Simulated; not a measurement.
# Two runs on CsO₂

System: CsO₂ (I4/mmm, 3 atoms in the cell).
Method of run A: DFT PBE, scalar-relativistic, plane waves, PAW, spin-polarised.

The structure derives from an entry of the Crystallography Open Database. Text and figures count atoms from 1; the logs count them from 0 in places.

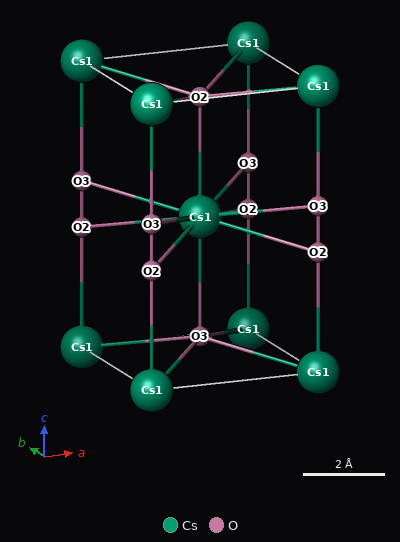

Figure 1. The starting structure (ball-and-stick view of the cell 2 times as large as that of the calculation, set on its symmetry axes, seen slightly off an axis; atoms are numbered from 1 in the order of the input). Near neighbours in the crystal (not all of them lie inside the picture): Cs has 10 O at 3.08 to 3.22 Å; O has 5 Cs at 3.08 to 3.22 Å and 1 O at 1.19 Å.

### Input, run A
```yaml
crystal:
  lattice:
    - [-2.2385, 2.2385, 3.675]
    - [2.2385, -2.2385, 3.675]
    - [2.2385, 2.2385, -3.675]
  atoms:
    - { symbol: Cs, position: [0.0, 0.0, 0.0] }
    - { symbol: O, position: [0.4189, 0.4189, 0.0], spin: 0.35 }
    - { symbol: O, position: [0.5811, 0.5811, 0.0], spin: 0.35 }
basis:
  ecutwfc: 420
kpoints:
  mp_grid: { grid: [14, 14, 14] }
hamiltonian:
  xc: pbe
scf:
  occupations: { method: gaussian, width: 0.1 }
output:
  forces: true
  stress: true
  eigenvalues: true
  populations: true
magnetization:
  spin_polarized: true
relax:
  adjacent_minimum: "off"
  f_tol: 0.01
  max_steps: 40
```

Command:
```bash
dft run input.yaml --threads 1 --pin off --max-ram 2560MiB --backend cpu --events-out ev --progress --plain --runs-dir out
```

Hardware: 1 thread of Arm Neoverse V1, 24 GiB of memory available, shared host.

### Output, shortened to warnings, some set-up lines, iterations and results (run A)
```
Warning: output.stress: scf.convergence.dr2_threshold = 1e-7 eV (the SCF's general default) is looser than the 3e-10 eV advised for a printed stress (1e-10 eV for each atom of the cell: 3). What an SCF threshold leaves in a stress goes as its square root, and in the free energy as the threshold itself, and one threshold admits the most on a small cell: of the crystals measured, under no hybrid …
Basis set: ecut = 420 eV, 1461 PW (Γ), exchange–correlation on 72×72×72 points (8 copies of the dense FFT grid, shifted against one another)
Symmetry: 16 space group operations
k-points: 244 of 2744
Initial density: superposition of atomic densities (chi_scale 0.1, normalization cell, long waves kept (reshape's long-wave potential 0.00 eV rms))
[...]
SCF iter   1: F=—  HF=-6805.129612 eV  |F-HF|=—  |Δ(HF+E_count)|=         —  Δρ=4.76e-2 (↑4.72e-2 ↓4.76e-2)  dr2=9.11e0  dr2_m=8.34e-2  M=0.844 μB ∫|m|=0.863 μB  β_m=1.00  …
SCF iter   2: F=—  HF=-6803.552208 eV  |F-HF|=—  |Δ(HF+E_count)|=    1.58e0  Δρ=2.65e-2 (↑2.40e-2 ↓2.65e-2)  dr2=2.57e0  dr2_m=3.21e-2  M=1.000 μB ∫|m|=1.037 μB  β_m=1.00  …
SCF iter   3: F=—  HF=-6802.897331 eV  |F-HF|=—  |Δ(HF+E_count)|=   6.55e-1  Δρ=1.42e-2 (↑1.42e-2 ↓1.24e-2)  dr2=5.52e-1  dr2_m=2.34e-3  M=1.000 μB ∫|m|=1.046 μB  β_m=1.00  …
SCF iter   4: F=—  HF=-6802.708065 eV  |F-HF|=—  |Δ(HF+E_count)|=   1.89e-1  Δρ=6.77e-3 (↑6.77e-3 ↓5.82e-3)  dr2=9.07e-2  dr2_m=2.42e-4  M=1.000 μB ∫|m|=1.042 μB  β_m=1.00  …
SCF iter   5: F=—  HF=-6802.703447 eV  |F-HF|=—  |Δ(HF+E_count)|=   4.62e-3  Δρ=2.97e-3 (↑2.97e-3 ↓2.94e-3)  dr2=2.42e-2  dr2_m=1.26e-5  M=1.000 μB ∫|m|=1.045 μB  β_m=0.30  …
[... 36 lines ...]
SCF iter   2: F=—  HF=-6803.310008 eV  |F-HF|=—  |Δ(HF+E_count)|=   5.79e-7  Δρ=6.21e-5 (↑6.21e-5 ↓3.49e-5)  dr2=1.78e-6  dr2_m=3.42e-7  M=1.000 μB ∫|m|=1.042 μB  β_m=0.51  …
SCF iter   3: F=—  HF=-6803.310008 eV  |F-HF|=—  |Δ(HF+E_count)|=   6.78e-8  Δρ=1.62e-5 (↑1.62e-5 ↓7.90e-6)  dr2=1.99e-7  dr2_m=2.93e-8  M=1.000 μB ∫|m|=1.042 μB  β_m=0.74  …
SCF iter   4: F=-6803.310008 eV  HF=-6803.310008 eV  |F-HF|=1.06e-8  |Δ(HF+E_count)|=   1.78e-8  Δρ=2.03e-6 (↑2.03e-6 ↓1.79e-6)  dr2=1.85e-8  dr2_m=6.01e-11  M=1.000 μB …
SCF 6 converged in 4 iterations: F = -6803.310008 eV  dr2 = 1.85e-8
relax step   6: F+E_penalty+E_count = -6803.31000774 eV  Δ(F+E_penalty+E_count) = -1.516e-5 eV  max|allowed force component| = 1.001e-3 eV/Å  Δτ_max = 0.0004 Å  (4 SCF iters, …
SCF converged after 4 iterations
Magnetization: 1.0000 μB (11.0000 up, 10.0000 down)
Absolute magnetization: 1.0418 μB (∫|ρ↑−ρ↓|, with the PAW one-centre terms)
Spin contamination: 0.0046 ħ² per cell (⟨S²⟩ above its minimum at these occupations)
Per-site moments (μB) at R_I (Å): [(-0.002914661104710685, 1.2393593141859196), (0.3149864847278515, 0.55315637162816), (0.31498648472785135, 0.55315637162816)]
Free energy (F): -6803.310008 eV
Harris-Foulkes:  -6803.310008 eV  (|F-HF|=1.06e-8)
Internal energy: -6803.289775 eV  (E = F + TS)
E sigma→0 (E₀):  -6803.299892 eV
Entropy (-TS):   -0.020232 eV (-6.744 meV/atom)
Fermi energy:    4.386327 eV
--- Per-component energies (eV) ---
  E_band       = -111.257394
  E_kinetic    = 487.793987
  E_local      = -1222.701378  (includes V_loc(G=0)·N_el)
  E_nonlocal   = 127.164093
  E_hartree    = 449.641497
  E_xc         = -320.408832
  E_vxc        = -312.601717  (∫ρ·V_xc dr)
  E_paw        = -5381.203398  (= ΣΔE_a)
  E_vpaw       = -90.198201  (= ΣTr[D̂ρ^β])
  E_aug_tail   = 0.004598  (compensation charges beyond the density's cutoff)
  E_ewald      = -943.580344
  E_smearing   = -0.020232  (= −TS)
  E_closure    = 0.000000  (closes the sum)
  Σ components = -6803.310008   (vs F -6803.310008, Δ=0.00e0)
--- Forces (eV/Å), atoms counted from 1 ---
  atom   1  Cs    -0.00000000     0.00000000     0.00000000
  atom   2  O     -0.00000000    -0.00000000    -0.00100096
  atom   3  O      0.00000000    -0.00000000     0.00100096
  max |Σ_I F_I| component: 4.34e-19 eV/Å
--- Stress (GPa, compression-positive) ---
       -0.086817      -0.000000      -0.000000
       -0.000000      -0.086817       0.000000
        0.000000       0.000000       0.178000
  P = ⅓ Tr σ = 0.0015 GPa (0.015 kbar)
--- Relaxed structure (6 steps of the walk, 6 accepted, 0 SCFs on fresh bases) ---
  F+E_penalty+E_count = -6803.31000774 eV   max|allowed force component| = 1.001e-3 eV/Å
  atoms:
    - { symbol: Cs, position: [-6.293781318736714e-19, -6.293781318736714e-19, 3.3608058276804284e-37] }
    - { symbol: O, position: [0.40877652086115673, 0.40877652086115673, 3.3608058276804284e-37] }
    - { symbol: O, position: [0.591223479138843, 0.591223479138843, -6.721611655360857e-37] }
--- Löwdin populations: 3 sites ---
  site symbol       q [e]    m [muB]
     0     Cs      8.1282    -0.0042
     1      O      6.3622     0.5092
     2      O      6.3622     0.5092
  spilling = 0.007017 (of n_electrons = 21.000000)
```

The input of run B differs as follows (lines with − go, lines with + come):
```diff
-    - { symbol: O, position: [0.4189, 0.4189, 0.0], spin: 0.35 }
-    - { symbol: O, position: [0.5811, 0.5811, 0.0], spin: 0.35 }
+    - { symbol: O, position: [0.4189, 0.4189, 0.0], spin: 0.29 }
+    - { symbol: O, position: [0.5811, 0.5811, 0.0], spin: 0.29 }
-  mp_grid: { grid: [14, 14, 14] }
+  mp_grid: { grid: [6, 6, 6] }
-  f_tol: 0.01
-  max_steps: 40
+  f_tol: 0.05
+  max_steps: 80
+  cell: { stress_tol: 0.5 }
```

How does run B compare with run A?

With the same functional and potentials, run B lies 0.07 meV per atom lower (other lines of the input change too). The SCF takes 43 iterations over all geometry steps against 34. The irreducible k-points go from 244 to 30. On the same kind of shared host run B took about 0.16 times as long.

### Output, shortened to warnings, some set-up lines, iterations and results (run B)
```
Basis set: ecut = 420 eV, 1461 PW (Γ), exchange–correlation on 72×72×72 points (8 copies of the dense FFT grid, shifted against one another)
Symmetry: 16 space group operations
k-points: 30 of 216
Initial density: superposition of atomic densities (chi_scale 0.1, normalization cell, long waves kept (reshape's long-wave potential 0.00 eV rms))
[...]
SCF iter   1: F=—  HF=-6805.121913 eV  |F-HF|=—  |Δ(HF+E_count)|=         —  Δρ=4.86e-2 (↑4.60e-2 ↓4.86e-2)  dr2=9.16e0  dr2_m=7.50e-2  M=0.772 μB ∫|m|=0.784 μB  β_m=1.00  …
SCF iter   2: F=—  HF=-6803.539717 eV  |F-HF|=—  |Δ(HF+E_count)|=    1.58e0  Δρ=2.75e-2 (↑2.42e-2 ↓2.75e-2)  dr2=2.57e0  dr2_m=5.29e-2  M=1.000 μB ∫|m|=1.028 μB  β_m=1.00  …
SCF iter   3: F=—  HF=-6802.892575 eV  |F-HF|=—  |Δ(HF+E_count)|=   6.47e-1  Δρ=1.44e-2 (↑1.44e-2 ↓1.23e-2)  dr2=5.55e-1  dr2_m=3.12e-3  M=1.000 μB ∫|m|=1.043 μB  β_m=1.00  …
SCF iter   4: F=—  HF=-6802.704502 eV  |F-HF|=—  |Δ(HF+E_count)|=   1.88e-1  Δρ=6.87e-3 (↑6.87e-3 ↓5.80e-3)  dr2=9.18e-2  dr2_m=3.14e-4  M=1.000 μB ∫|m|=1.041 μB  β_m=1.00  …
SCF iter   5: F=—  HF=-6802.701505 eV  |F-HF|=—  |Δ(HF+E_count)|=   3.00e-3  Δρ=2.98e-3 (↑2.96e-3 ↓2.98e-3)  dr2=2.44e-2  dr2_m=1.56e-5  M=1.000 μB ∫|m|=1.045 μB  β_m=0.30  …
[... 45 lines ...]
SCF iter   2: F=—  HF=-6803.310191 eV  |F-HF|=—  |Δ(HF+E_count)|=   3.79e-5  Δρ=2.31e-5 (↑2.31e-5 ↓1.93e-5)  dr2=1.08e-7  dr2_m=5.36e-9  M=1.000 μB ∫|m|=1.041 μB  β_m=0.65  …
SCF iter   3: F=—  HF=-6803.310229 eV  |F-HF|=—  |Δ(HF+E_count)|=   3.73e-5  Δρ=1.14e-6 (↑1.14e-6 ↓1.13e-6)  dr2=5.23e-9  dr2_m=1.00e-11  M=1.000 μB ∫|m|=1.041 μB  β_m=0.82  …
SCF iter   4: F=-6803.310229 eV  HF=-6803.310229 eV  |F-HF|=6.35e-9  |Δ(HF+E_count)|=   3.40e-8  Δρ=6.63e-7 (↑6.63e-7 ↓5.76e-7)  dr2=1.48e-9  dr2_m=4.22e-12  M=1.000 μB …
SCF 6 converged in 4 iterations: F = -6803.310229 eV  dr2 = 1.48e-9
relax step   6: F+E_penalty+E_count = -6803.31022877 eV  Δ(F+E_penalty+E_count) = +4.144e-4 eV  max|allowed force component| = 1.057e-2 eV/Å  Δτ_max = 0.0000 Å  P = -0.024 …
basis re-selected at this cell: Δ(F+E_penalty+E_count) = +4.144e-4 eV, ΔP = -0.024 GPa vs the last step (what re-selecting the basis moved, of the pressure what is left beyond the Pulay correction that the steps carried, after the strain that the cell walked since its last selection, with what the …
SCF converged after 4 iterations
Magnetization: 1.0000 μB (11.0000 up, 10.0000 down)
Absolute magnetization: 1.0417 μB (∫|ρ↑−ρ↓|, with the PAW one-centre terms)
Spin contamination: 0.0046 ħ² per cell (⟨S²⟩ above its minimum at these occupations)
Per-site moments (μB) at R_I (Å): [(-0.0029417098104303286, 1.2523425578674938), (0.3149750756093907, 0.5533363337075037), (0.3149750756093907, 0.5533363337075037)]
Free energy (F): -6803.310229 eV
Harris-Foulkes:  -6803.310229 eV  (|F-HF|=6.35e-9)
Internal energy: -6803.290253 eV  (E = F + TS)
E sigma→0 (E₀):  -6803.300241 eV
Entropy (-TS):   -0.019976 eV (-6.659 meV/atom)
Fermi energy:    4.377605 eV
--- Per-component energies (eV) ---
  E_band       = -111.358516
  E_kinetic    = 487.773905
  E_local      = -1223.665685  (includes V_loc(G=0)·N_el)
  E_nonlocal   = 127.161871
  E_hartree    = 450.077789
  E_xc         = -320.404401
  E_vxc        = -312.595240  (∫ρ·V_xc dr)
  E_paw        = -5381.199403  (= ΣΔE_a)
  E_vpaw       = -90.193410  (= ΣTr[D̂ρ^β])
  E_aug_tail   = 0.004595  (compensation charges beyond the density's cutoff)
  E_ewald      = -943.038923
  E_smearing   = -0.019976  (= −TS)
  E_closure    = -0.000000  (closes the sum)
  Σ components = -6803.310229   (vs F -6803.310229, Δ=0.00e0)
--- Forces (eV/Å), atoms counted from 1 ---
  atom   1  Cs     0.00000000     0.00000000     0.00000000
  atom   2  O      0.00000000     0.00000000    -0.01057205
  atom   3  O     -0.00000000    -0.00000000     0.01057205
  max |Σ_I F_I| component: 3.47e-18 eV/Å
--- Stress (GPa, compression-positive) ---
        0.029693       0.000000       0.000000
        0.000000       0.029693      -0.000000
        0.000000      -0.000000      -0.131547
  P = ⅓ Tr σ = -0.0241 GPa (-0.241 kbar)
--- Relaxed structure (5 steps of the walk, 5 accepted, 1 SCFs on fresh bases) ---
  F+E_penalty+E_count = -6803.31022877 eV   max|allowed force component| = 1.057e-2 eV/Å   (the final SCF, on the basis selected at the relaxed cell)
  cell:  # Å, volume = 73.7073 Å³
[...]
```

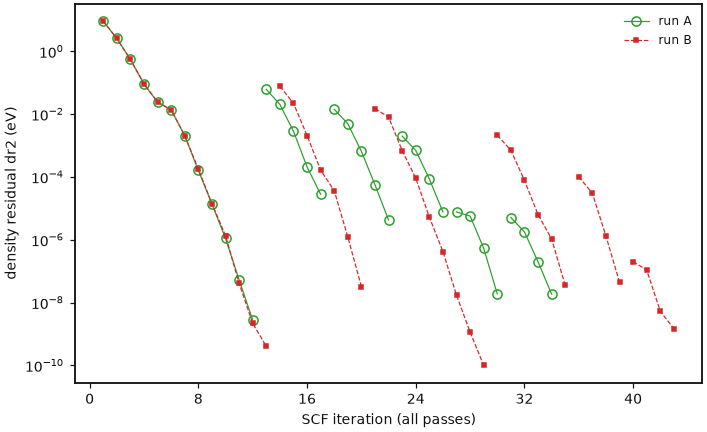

Figure 2. Convergence of the two runs: density residual dr2 against the SCF iteration. A break in a curve parts two SCF passes. Run A takes 34 iterations in all, and run B takes 43.

### The two runs side by side

| quantity | run A | run B |
| --- | --- | --- |
| outcome | converged | converged |
| free energy per atom (eV) | −2267.7700 | −2267.7701 |
| energy per atom, smearing taken to zero (eV) | −2267.7666 | −2267.7667 |
| gap on the mesh (eV) | 0.00 | 0.00 |
| net moment of the cell (μB) | 1.00 | 1.00 |
| absolute moment of the cell (μB) | 1.04 | 1.04 |
| pressure (GPa) | 0.00 | −0.02 |
| volume per atom (Å³) | 24.55 | 24.57 |
| largest force (eV/Å) | 0.001 | 0.011 |
| SCF iterations | 34 | 43 |
| irreducible k-points | 244 | 30 |
| wall time (shared host) | 3.6 min | 34 s |

For run A: Warnings: the SCF threshold is looser than advised for the printed stress.
